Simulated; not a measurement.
**Geometry relaxation of TaC (part 1 of 2)**

System: TaC (Fm-3m, 2 atoms in the cell).
Method: DFT PBEsol, scalar-relativistic, plane waves, PAW, no spin polarisation.

The structure derives from an entry of the Crystallography Open Database. It belongs to a series of runs on one base structure; here: relaxed at 8 GPa. Figures and captions count atoms from 1; the log counts them from 0 in places.

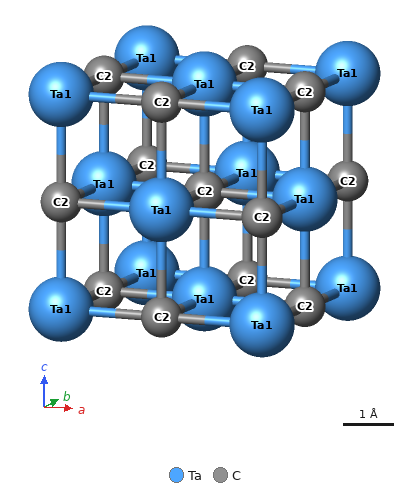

Figure 1. The input geometry (ball-and-stick view of the cell 4 times as large as that of the calculation, set on its symmetry axes, seen slightly off an axis; atoms are numbered from 1 in the order of the input). Near neighbours in the crystal (not all of them lie inside the picture): Ta has 6 C at 2.21 Å; C has 6 Ta at 2.21 Å.

**The input**
```yaml
crystal:
  lattice:
    - [0.0, 2.2138779826, 2.2138779826]
    - [2.2138779826, 0.0, 2.2138779826]
    - [2.2138779826, 2.2138779826, 0.0]
  atoms:
    - { symbol: Ta, position: [0.0, 0.0, 0.0] }
    - { symbol: C, position: [0.5, 0.5, 0.5] }
basis:
  ecutwfc: 420
kpoints:
  mp_grid: { grid: [16, 16, 16] }
hamiltonian:
  xc: pbesol
scf:
  occupations: { method: fermi_dirac, width: 0.15 }
output:
  forces: true
  stress: true
  eigenvalues: true
relax:
  adjacent_minimum: "off"
  f_tol: 0.001
  max_steps: 60
  cell: { stress_tol: 0.02, p_target: 8.0 }
```

Launch command:
```bash
dft run input.yaml --threads 1 --pin off --max-ram 3072MiB --backend cpu --events-out ev --progress --plain --runs-dir out
```

**Log**
```
Engine: dft, x86_64-unknown-linux-gnu
Pseudopotentials: kind: paw
Pseudopotential: Ta, paw, valence charge 13, recommended cutoff 420 eV (normal), Ta.paw
Pseudopotential: C, paw, valence charge 4, recommended cutoff 420 eV (normal), C.paw
Functional definition: PBEsol
  exchange = pbesol_x
  correlation = pbesol_c
Crystal: 2 atoms, lattice volume = 21.702 Å³
Basis set: ecut = 420 eV, 411 PW (Γ), exchange–correlation on 48×48×48 points (8 copies of the dense FFT grid, shifted against one another)
Bands: 13, of which v1, the nominal top of the filled ones, is band 9 counted from 1 (8 counted from 0)
Symmetry: 48 space group operations
Space group: Fm-3m (ITA 225), of the structure as read, at distance tolerance 2.8e-5 Å
k-points: 145 of 4096
Non-local potential: Ta, projectors of the file, l = 0: 3, l = 1: 2, l = 2: 2, l = 3: 1
Non-local potential: C, projectors of the file, l = 0: 2, l = 1: 2, l = 2: 1
PAW form: soft (Blöchl's): semilocal exchange-correlation on the pseudo side does not see the compensation charge
PAW frozen core: Ta, regenerated for the run's functional, and the local potential with it (the file was generated under x = pbe(κ = 0.804, μ = 0.2195149727645171), c = pbe(β = 0.06672455060314922))
PAW frozen core: C, regenerated for the run's functional, and the local potential with it (the file was generated under x = pbe(κ = 0.804, μ = 0.2195149727645171), c = pbe(β = 0.06672455060314922))
PAW one-centre angular grid: Ta, 590 points (default); XC on 64 Gauss nodes
PAW one-centre angular grid: C, 110 points (default); XC on 64 Gauss nodes
Initial density: superposition of atomic densities (neutral atoms: chi_scale 0, normalization atom), corrected by the library's trained network
Initial wavefunctions: pseudopotential atomic-orbital guess
Functional: x = pbesol(κ = 0.804, μ = 0.12345679012345678), c = pbesol(β = 0.046)
SCF iter   1: F=—  HF=-10054.570746 eV  |F-HF|=—  |Δ(HF+E_count)|=         —  Δρ=9.15e-3  dr2=2.18e-2  ethr=1.77e-3  ⟨swp⟩=5.2  Hψ=22174  notcnv=0  defer=93
automatic band count: the SCF goes on with 17 bands, as 13 were too few: the levels above may hold too much charge
preconditioner: auto → none  [metal: Δε(μ)=0.055 eV  Ē_g=14.835 eV  σ=0.150 eV  W_gap=0.09  n_scr=8 (ndim 8)  ℏωp=23.9 eV  f_vac=0.000  D(μ)=0.58/eV (n_scr^D=0)  sad-step TF]
SCF iter   2: F=—  HF=-10054.568045 eV  |F-HF|=—  |Δ(HF+E_count)|=   2.70e-3  Δρ=6.45e-3  dr2=1.14e-2  ethr=1.28e-4  ⟨swp⟩=1.0  Hψ=3625  notcnv=0  defer=93
SCF iter   3: F=—  HF=-10054.565348 eV  |F-HF|=—  |Δ(HF+E_count)|=   2.70e-3  Δρ=7.71e-4  dr2=8.22e-5  ethr=6.68e-5  ⟨swp⟩=1.4  Hψ=2395  notcnv=0  defer=93
SCF iter   4: F=—  HF=-10054.565289 eV  |F-HF|=—  |Δ(HF+E_count)|=   5.97e-5  Δρ=1.57e-4  dr2=5.09e-6  ethr=4.83e-7  ⟨swp⟩=2.3  Hψ=3018  notcnv=0  defer=93
SCF iter   5: F=—  HF=-10054.565287 eV  |F-HF|=—  |Δ(HF+E_count)|=   1.31e-6  Δρ=2.61e-5  dr2=1.69e-7  ethr=2.99e-8  ⟨swp⟩=2.3  Hψ=3057  notcnv=0  defer=93
SCF iter   6: F=-10054.565287 eV  HF=-10054.565287 eV  |F-HF|=3.51e-10  |Δ(HF+E_count)|=   3.82e-8  Δρ=2.44e-6  dr2=7.38e-10  ethr=5.88e-10  ⟨swp⟩=8.0  Hψ=9948  notcnv=0
SCF 1 converged in 6 iterations: F = -10054.565287 eV  dr2 = 7.38e-10
  greatest PAW one-centre occupation: 1.000 electrons in one spin orbital (limit 2), on the Ta atom at site 0 (counted from 0), in its partial waves of l = 0
relax step   1: F+E_penalty+E_count = -10054.56528745 eV  Δ(F+E_penalty+E_count) = +0.000e0 eV  max|allowed force component| = 3.451e-30 eV/Å  Δτ_max = 0.0000 Å  P = +3.000 GPa  Ω = 21.702 Å³  (6 SCF iters, dr2 threshold 1.00e-7 eV, accepted)
Crystal: 2 atoms, lattice volume = 21.227 Å³
Bands: 17, of which v1, the nominal top of the filled ones, is band 9 counted from 1 (8 counted from 0)
Initial density: handed on by an earlier stage of this run
Initial wavefunctions: those handed on with the density
iter 1 solved again at ethr=2.91e-5 eV; its pass at ethr=3.10e-3 eV (dr2=4.95e-3 eV) is discarded
SCF iter   1: F=—  HF=-10054.546524 eV  |F-HF|=—  |Δ(HF+E_count)|=         —  Δρ=4.48e-3  dr2=4.92e-3  ethr=2.91e-5  ⟨swp⟩=1.2  Hψ=13539  notcnv=0
preconditioner: auto → none  [metal: Δε(μ)=0.078 eV  Ē_g=15.151 eV  σ=0.150 eV  W_gap=0.13  n_scr=8 (ndim 8)  ℏωp=24.2 eV  f_vac=0.000  D(μ)=0.55/eV (n_scr^D=0)]
SCF iter   2: F=—  HF=-10054.545544 eV  |F-HF|=—  |Δ(HF+E_count)|=   9.80e-4  Δρ=1.97e-3  dr2=1.03e-3  ethr=2.89e-5  ⟨swp⟩=1.0  Hψ=2465  notcnv=0
SCF iter   3: F=—  HF=-10054.545300 eV  |F-HF|=—  |Δ(HF+E_count)|=   2.44e-4  Δρ=2.05e-4  dr2=7.91e-6  ethr=6.04e-6  ⟨swp⟩=1.0  Hψ=2474  notcnv=0
SCF iter   4: F=—  HF=-10054.545297 eV  |F-HF|=—  |Δ(HF+E_count)|=   2.29e-6  Δρ=3.66e-5  dr2=2.42e-7  ethr=4.65e-8  ⟨swp⟩=2.0  Hψ=2969  notcnv=0
iter 5 did not close the SCF: its close was put off for the readings that it lacked (scf_convergence_deferred on its scf_iter line)
SCF iter   5: F=-10054.545297 eV  HF=-10054.545297 eV  |F-HF|=1.83e-9  |Δ(HF+E_count)|=   2.42e-8  Δρ=4.58e-6  dr2=3.76e-9  ethr=1.43e-9  ⟨swp⟩=2.1  Hψ=3180  notcnv=0
SCF iter   6: F=-10054.545297 eV  HF=-10054.545297 eV  |F-HF|=3.64e-12  |Δ(HF+E_count)|=  7.28e-12  Δρ=3.69e-7  dr2=1.21e-11  ethr=2.21e-11  ⟨swp⟩=1.6  Hψ=6437  notcnv=0
SCF 2 converged in 6 iterations: F = -10054.545297 eV  dr2 = 1.21e-11
relax step   2: F+E_penalty+E_count = -10054.54529742 eV  Δ(F+E_penalty+E_count) = +1.999e-2 eV  max|allowed force component| = 3.270e-30 eV/Å  Δτ_max = 0.0000 Å  P = +11.286 GPa  Ω = 21.227 Å³  energy of the carried Pulay correction = +9.288e-4 eV  (6 SCF iters, dr2 threshold 2.00e-7 eV, accepted)
Crystal: 2 atoms, lattice volume = 21.413 Å³
iter 1 solved again at ethr=4.75e-6 eV; its pass at ethr=3.10e-3 eV (dr2=8.07e-4 eV) is discarded
SCF iter   1: F=—  HF=-10054.556250 eV  |F-HF|=—  |Δ(HF+E_count)|=         —  Δρ=1.79e-3  dr2=7.99e-4  ethr=4.75e-6  ⟨swp⟩=2.5  Hψ=13281  notcnv=0
preconditioner: auto → none  [metal: Δε(μ)=0.068 eV  Ē_g=15.025 eV  σ=0.150 eV  W_gap=0.11  n_scr=8 (ndim 8)  ℏωp=24.1 eV  f_vac=0.000  D(μ)=0.56/eV (n_scr^D=0)]
SCF iter   2: F=—  HF=-10054.556092 eV  |F-HF|=—  |Δ(HF+E_count)|=   1.58e-4  Δρ=7.70e-4  dr2=1.60e-4  ethr=4.70e-6  ⟨swp⟩=1.0  Hψ=2465  notcnv=0
SCF iter   3: F=—  HF=-10054.556050 eV  |F-HF|=—  |Δ(HF+E_count)|=   4.16e-5  Δρ=1.00e-4  dr2=2.08e-6  ethr=9.43e-7  ⟨swp⟩=1.0  Hψ=2465  notcnv=0
iter 4 did not close the SCF: its close was put off for the readings that it lacked (scf_convergence_deferred on its scf_iter line)
SCF iter   4: F=-10054.556050 eV  HF=-10054.556050 eV  |F-HF|=4.39e-8  |Δ(HF+E_count)|=   7.57e-7  Δρ=1.88e-5  dr2=7.13e-8  ethr=1.22e-8  ⟨swp⟩=1.7  Hψ=2843  notcnv=0
iter 5 did not close the SCF: its close was put off for the readings that it lacked (scf_convergence_deferred on its scf_iter line)
SCF iter   5: F=-10054.556050 eV  HF=-10054.556050 eV  |F-HF|=3.00e-9  |Δ(HF+E_count)|=   1.61e-8  Δρ=4.11e-6  dr2=4.07e-9  ethr=4.20e-10  ⟨swp⟩=2.2  Hψ=3446  notcnv=0
SCF iter   6: F=-10054.556050 eV  HF=-10054.556050 eV  |F-HF|=7.82e-11  |Δ(HF+E_count)|=  6.55e-10  Δρ=6.44e-7  dr2=9.25e-11  ethr=2.40e-11  ⟨swp⟩=1.8  Hψ=5860  notcnv=0
SCF 3 converged in 6 iterations: F = -10054.556050 eV  dr2 = 9.25e-11
relax step   3: F+E_penalty+E_count = -10054.55604961 eV  Δ(F+E_penalty+E_count) = -1.075e-2 eV  max|allowed force component| = 2.104e-30 eV/Å  Δτ_max = 0.0000 Å  P = +7.933 GPa  Ω = 21.413 Å³  energy of the carried Pulay correction = +5.629e-4 eV  (6 SCF iters, dr2 threshold 2.00e-7 eV, accepted)
Crystal: 2 atoms, lattice volume = 21.409 Å³
iter 1 solved again at ethr=1.91e-9 eV; its pass at ethr=3.10e-3 eV (dr2=3.24e-7 eV) is discarded
SCF iter   1: F=—  HF=-10054.555872 eV  |F-HF|=—  |Δ(HF+E_count)|=         —  Δρ=3.58e-5  dr2=3.21e-7  ethr=1.91e-9  ⟨swp⟩=2.1  Hψ=13087  notcnv=0
preconditioner: auto → none  [metal: Δε(μ)=0.070 eV  Ē_g=15.032 eV  σ=0.150 eV  W_gap=0.12  n_scr=8 (ndim 8)  ℏωp=24.1 eV  f_vac=0.000  D(μ)=0.56/eV (n_scr^D=0)]
SCF iter   2: F=—  HF=-10054.555872 eV  |F-HF|=—  |Δ(HF+E_count)|=   3.90e-7  Δρ=1.54e-5  dr2=6.48e-8  ethr=1.89e-9  ⟨swp⟩=1.0  Hψ=2465  notcnv=0
iter 3 did not close the SCF: its close was put off for the readings that it lacked (scf_convergence_deferred on its scf_iter line)
SCF iter   3: F=-10054.555872 eV  HF=-10054.555872 eV  |F-HF|=5.11e-10  |Δ(HF+E_count)|=   1.62e-8  Δρ=1.94e-6  dr2=7.78e-10  ethr=3.81e-10  ⟨swp⟩=1.0  Hψ=2465  notcnv=0
iter 4 did not close the SCF: its close was put off for the readings that it lacked (scf_convergence_deferred on its scf_iter line)
SCF iter   4: F=-10054.555872 eV  HF=-10054.555872 eV  |F-HF|=2.18e-11  |Δ(HF+E_count)|=  2.95e-10  Δρ=3.69e-7  dr2=2.69e-11  ethr=4.58e-12  ⟨swp⟩=1.9  Hψ=2953  notcnv=0
iter 5 did not close the SCF: its close was put off for the readings that it lacked (scf_convergence_deferred on its scf_iter line)
SCF iter   5: F=-10054.555872 eV  HF=-10054.555872 eV  |F-HF|=1.82e-12  |Δ(HF+E_count)|=  1.09e-11  Δρ=8.01e-8  dr2=1.51e-12  ethr=1.00e-12  ⟨swp⟩=1.4  Hψ=2688  notcnv=0
SCF iter   6: F=-10054.555872 eV  HF=-10054.555872 eV  |F-HF|=9.09e-12  |Δ(HF+E_count)|=  3.64e-12  Δρ=6.70e-9  dr2=7.09e-15  ethr=1.00e-12  ⟨swp⟩=1.2  Hψ=5562  notcnv=0
SCF 4 converged in 6 iterations: F = -10054.555872 eV  dr2 = 7.09e-15
relax step   4: F+E_penalty+E_count = -10054.55587188 eV  Δ(F+E_penalty+E_count) = +1.777e-4 eV  max|allowed force component| = 1.578e-29 eV/Å  Δτ_max = 0.0000 Å  P = +7.999 GPa  Ω = 21.409 Å³  energy of the carried Pulay correction = +5.702e-4 eV  (6 SCF iters, dr2 threshold 1.11e-8 eV, accepted)
Initial wavefunctions: pseudopotential atomic-orbital guess (no wavefunctions were taken with the density)
iter 1 solved again at ethr=4.08e-8 eV; its pass at ethr=3.10e-3 eV (dr2=6.93e-6 eV) is discarded
SCF iter   1: F=—  HF=-10054.555342 eV  |F-HF|=—  |Δ(HF+E_count)|=         —  Δρ=5.61e-5  dr2=1.19e-7  ethr=4.08e-8  ⟨swp⟩=3.3  Hψ=19106  notcnv=0
SCF iter   2: F=—  HF=-10054.555341 eV  |F-HF|=—  |Δ(HF+E_count)|=   1.22e-6  Δρ=2.73e-5  dr2=2.32e-8  ethr=6.97e-10  ⟨swp⟩=1.5  Hψ=2731  notcnv=0
SCF iter   3: F=—  HF=-10054.555341 eV  |F-HF|=—  |Δ(HF+E_count)|=   2.17e-8  Δρ=1.87e-6  dr2=9.74e-11  ethr=1.36e-10  ⟨swp⟩=2.2  Hψ=3105  notcnv=0
iter 4 did not close the SCF: its close was put off for the readings that it lacked (scf_convergence_deferred on its scf_iter line)
SCF iter   4: F=-10054.555341 eV  HF=-10054.555341 eV  |F-HF|=3.64e-12  |Δ(HF+E_count)|=  1.49e-10  Δρ=1.07e-7  dr2=1.29e-12  ethr=1.00e-12  ⟨swp⟩=1.4  Hψ=2859  notcnv=0
iter 5 did not close the SCF: its close was put off for the readings that it lacked (scf_convergence_deferred on its scf_iter line)
SCF iter   5: F=-10054.555341 eV  HF=-10054.555341 eV  |F-HF|=1.09e-11  |Δ(HF+E_count)|=  7.28e-12  Δρ=2.28e-8  dr2=3.57e-14  ethr=1.00e-12  ⟨swp⟩=1.0  Hψ=2465  notcnv=0
iter 6 did not close the SCF: its close was put off for the readings that it lacked (scf_convergence_deferred on its scf_iter line)
SCF iter   6: F=-10054.555341 eV  HF=-10054.555341 eV  |F-HF|=3.64e-12  |Δ(HF+E_count)|=  7.28e-12  Δρ=3.03e-9  dr2=1.82e-15  ethr=1.00e-12  ⟨swp⟩=1.0  Hψ=2465  notcnv=0
iter 7 did not close the SCF: its close was put off for the readings that it lacked (scf_convergence_deferred on its scf_iter line)
SCF iter   7: F=-10054.555341 eV  HF=-10054.555341 eV  |F-HF|=0.00e0  |Δ(HF+E_count)|=  1.82e-12  Δρ=2.95e-10  dr2=1.11e-17  ethr=1.00e-12  ⟨swp⟩=1.0  Hψ=2465  notcnv=0
SCF iter   8: F=-10054.555341 eV  HF=-10054.555341 eV  |F-HF|=5.46e-12  |Δ(HF+E_count)|=  1.82e-12  Δρ=6.23e-11  dr2=8.66e-19  ethr=1.00e-12  ⟨swp⟩=1.3  Hψ=5626  notcnv=0
SCF 5 converged in 8 iterations: F = -10054.555341 eV  dr2 = 8.66e-19
relax step   5: F+E_penalty+E_count = -10054.55534079 eV  Δ(F+E_penalty+E_count) = +5.311e-4 eV  max|allowed force component| = 9.401e-30 eV/Å  Δτ_max = 0.0000 Å  P = +7.966 GPa  Ω = 21.409 Å³  stress off target by 3.38e-2 GPa  SCF on the basis re-selected at this cell (its energy is not comparable with the rows above)  (8 SCF iters)
basis re-selected at this cell: Δ(F+E_penalty+E_count) = +5.311e-4 eV, ΔP = -0.033 GPa vs the last step (what re-selecting the basis moved, of the pressure what is left beyond the Pulay correction that the steps carried, after the strain that the cell walked since its last selection, with what the two solves' SCF thresholds leave and, on support functions, any second-order correction that the steps lacked; it is no measure of the basis error at this ecutwfc). This SCF's stress stands 3.38e-2 GPa from its target on what of the cell is left free (relax.cell.stress_tol is 2.00e-2 GPa) and its largest allowed force component is 9.40e-30 eV/Å (relax.f_tol is 1.00e-3 eV/Å): not within both, so this SCF does not close the relaxation
Crystal: 2 atoms, lattice volume = 21.407 Å³
iter 1 solved again at ethr=4.93e-10 eV; its pass at ethr=3.10e-3 eV (dr2=8.39e-8 eV) is discarded
```

The PBEsol cell relaxation behind this (2 atoms in its input) took 8.5 s (wall time) on one thread of AMD EPYC 9R45 (Zen 5), with a peak memory of 0.4 GiB. The host was shared, and the program was a development build.
